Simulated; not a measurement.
NaCoO$_{2}$

Input

```
crystal:
  lattice:
    - [1.4406845822, 0.8317796313, 5.146655142]
    - [-1.4406845822, 0.8317796313, 5.146655142]
    - [0.0, -1.6635592627, 5.146655142]
  atoms:
    - { symbol: Co, position: [0.5, 0.5, 0.5], spin: 2.0 }
    - { symbol: Na, position: [0.0, 0.0, 0.0] }
    - { symbol: O, position: [0.76940706, 0.76940706, 0.76940706] }
    - { symbol: O, position: [0.23059294, 0.23059294, 0.23059294] }
hamiltonian:
  xc: pbe
  pseudopotentials: { kind: paw }
magnetization:
  spin_polarized: true
kpoints:
  mp_grid: { grid: [11, 11, 11] }
scf:
  occupations: { method: gaussian, width: 0.03 }
output:
  forces: true
  stress: true
  eigenvalues: true
  write_density: true
  write_potential: true
  elf: true
  volumetric_format: npy
```

Run with:

```sh
dft run input.yaml --threads 2 --pin off --max-ram 5632MiB --backend cpu --events-out ev --progress --plain --runs-dir out
```

Below, planes, directions and counts refer to the conventional cell (a = 2.88 Å, b = 2.88 Å, c = 15.44 Å, α = 90.00°, β = 90.00°, γ = 120.00°).

Space group R-3m; a structure from a database of computed crystals, not necessarily the ambient phase; computed pressure about 6 GPa in this cell; the program warned that a starting moment wasn't kept; spin-polarised, but the moments vanished.

Computed with an electronic-structure code, Kohn-Sham DFT of a periodic cell, PBE, built-in PAW.

The density is the valence pseudo-density of a PAW calculation; it isn't the true density close to the nuclei.

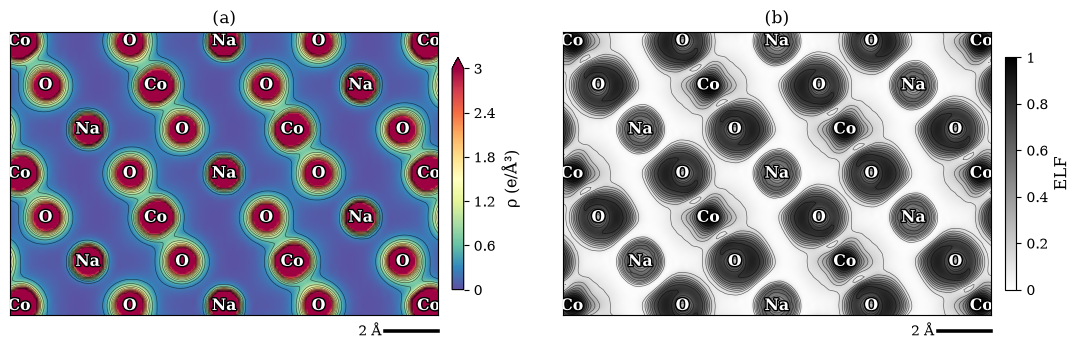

Figure 1. (a) valence electron density; (b) electron localisation function on the (110) plane of the conventional cell.

Question: What does the map show?

Answer:
- The section cuts through Co, Na and O sites.
- Co–O (1.93 Å): the density is about 0.68 e/Å³ at the midpoint; the ELF peaks at about 0.85 in the valence shell of O, 0.7 Å from its nucleus, and is about 0.25 at the midpoint; no localised pair shows between them.
- Na–O (2.30 Å): ρ at the midpoint is about 0.18 e/Å³; the ELF is about 0.10 at the midpoint (a largely ionic contact).
- Between the atoms the lowest density in this plane is 0.03 e/Å³.
- The features right at Co and Na lie inside the PAW spheres, where the map follows smoothed inner orbitals and isn't to be read closely.

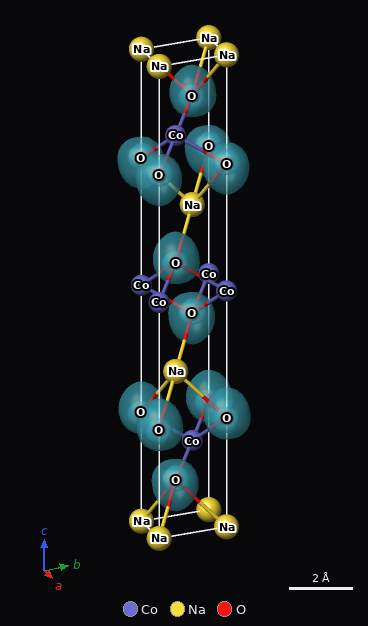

Figure 2. Isosurface of the ELF at 0.75 (cyan), seen slightly off an axis. Core shells and regions of very low density are left out. Sticks mark near contacts.

Question: What do the ELF domains correspond to?

Answer: At this value the surface marks out six regions wrapped around O (the valence shell of each), counted in one cell of 12 atoms. Regions shared between cells count once.

Question: Metal or insulator at this level of theory?

Answer: It is gapped, with a Kohn–Sham gap of 0.99 eV on the k-point mesh, an upper bound to the gap of this method.
